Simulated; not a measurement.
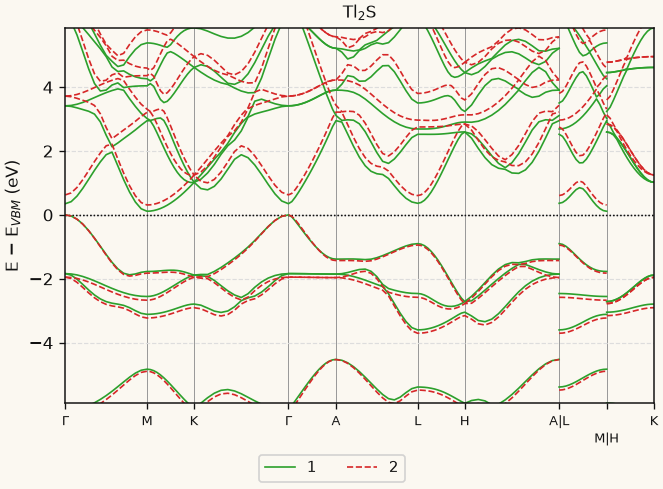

Band structures of Tl2S, space group P-3m1, 3 atoms in the cell, by two methods on the same cell. Each is counted from its own valence-band top.

Which curve is which? The methods: PBE, r2SCAN.

Answer. 1 is PBE; 2 is r2SCAN. PBE gives a gap of 0.12 eV along the path and r2SCAN gives a gap of 0.31 eV along the path.

Settings. PBE: DFT PBE, scalar-relativistic, plane waves, PAW, no spin polarisation, 9×9×6 k mesh, 420 eV cutoff, Gaussian smearing of 0.01 eV. r2SCAN: DFT r2SCAN, scalar-relativistic, plane waves, PAW, no spin polarisation, 9×9×6 k mesh, 500 eV cutoff, Gaussian smearing of 0.01 eV.

Spin-orbit coupling is left out, which matters for Tl.

Of two timed runs behind this (inputs of 3 atoms), the shorter took 35 s of wall time and the longer 60 s, on one thread of Arm Neoverse V2. The hosts were shared, and the program was a development build.
